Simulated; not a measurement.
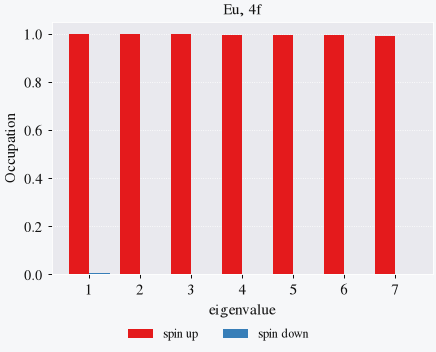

Eigenvalues of the local occupation matrix of the f shell (Löwdin-orthogonalised atomic projectors). System: EuCuSF, space group P4/nmm (No. 129), 8 atoms in the cell. Method: DFT PBEsol+U, scalar-relativistic, plane waves, PAW, Ueff = 6 eV on Eu f; Ueff = 7 eV on Cu d, spin-polarised, 6×6×4 k mesh, 420 eV cutoff.

Counting eigenvalues over 0.6 as filled, Eu has 7 filled f states (f⁷), 7 up and 0 down; the eigenvalues sum to 7.0.

The run may have settled in a state above the lowest, so this need not be the ground state. The k mesh is coarse for this system. Spin-orbit coupling is left out, which matters for Eu. Open shells can settle in several states, and this one need not be the lowest.

Time and hardware: the PBEsol+U cell relaxation behind this (8 atoms in its input) needed 74 s on 8 threads of Intel Xeon 6975P-C (Granite Rapids), with a peak memory of 1.3 GiB. The host was shared with other jobs. The program was a development build.
